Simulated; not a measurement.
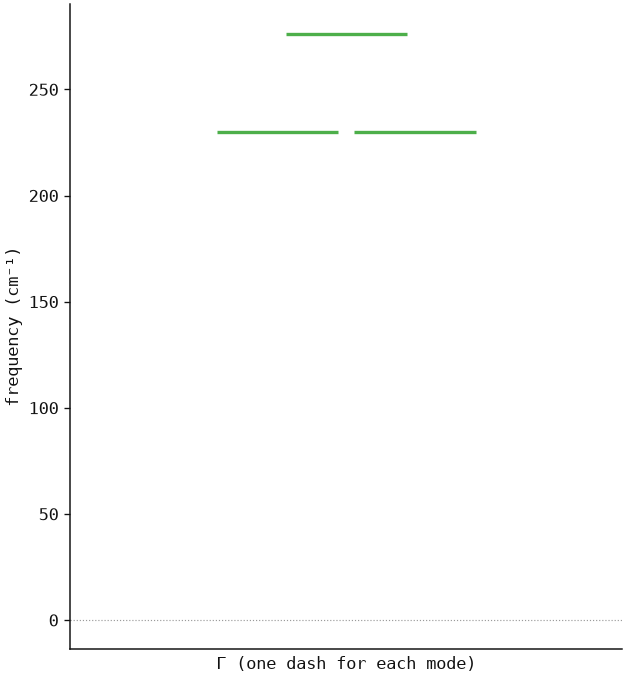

The plot gives the computed zone-centre optical phonon frequencies (the three acoustic modes are left out).

How it was computed, with an electronic-structure code: harmonic phonon frequencies at the zone centre with atoms at rest in the given cell, without the long-range term of polar modes, the three translations left out, imaginary frequencies are negative; plane waves with PAW datasets, Γ-centred k mesh. Level: LDA, no spin polarisation.

### For which of these solids was it computed?
A. NbH₂, Fm-3m (No. 225), 7.6 Å³/atom
B. ZnNi, P4/mmm (No. 123), 11.1 Å³/atom
C. CrB₂, P6/mmm (No. 191), 7.2 Å³/atom

B, ZnNi: modes from 229.9 to 276.3 cm⁻¹. The others give: NbH₂, modes from 1131.9 to 1313.0 cm⁻¹; CrB₂, modes from 441.3 to 947.6 cm⁻¹.

For CrB₂, limits of the calculation: metal sensitive to the k mesh; no spin polarisation, a magnetic state may lie lower.

For NbH₂, limits of the calculation: metal sensitive to the k mesh.

For ZnNi, limits of the calculation: metal sensitive to the k mesh; no spin polarisation, a magnetic state may lie lower.

Timing: 3 timed runs behind this (LDA phonon) took 25 s to 2.5 min of wall time each, on one thread of various Arm Neoverse processors. Launch command: `dft run input.yaml --threads 1 --pin off --max-ram 3072MiB --backend cpu --events-out ev --progress --plain --runs-dir out`. The hosts were shared, so the times are rough. The program was a development build.
